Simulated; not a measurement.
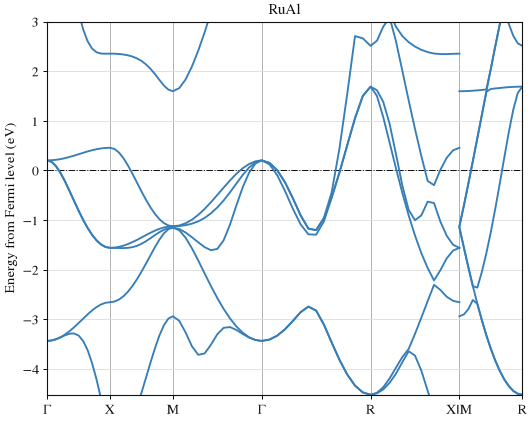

Describe the figure.

Band structure of CsCl-type RuAl, space group Pm-3m (No. 221), 2 atoms in the cell (cubic a = 2.992 Å). Computed with an electronic-structure code: BLYP, built-in PAW, no spin polarisation, no spin-orbit coupling, 9×9×9 k mesh, 420 eV cutoff, Fermi-Dirac smearing of 0.05 eV. Energies are counted from the Fermi level.

A metal: 3 bands cross the Fermi level along this path. Bands cross the Fermi level on every line of the path. At X the nearest levels lie 1.56 eV below and 0.46 eV above the Fermi level.

The PAW data sets were made with another functional. The cell is at 9 GPa in this functional.

Time and hardware: a run of the BLYP band structure behind this (2 atoms in its input) took 1.1 s on 2 threads of Arm Neoverse V1, with a peak memory of 0.27 GiB. The host was shared with other jobs. The program was a development build.
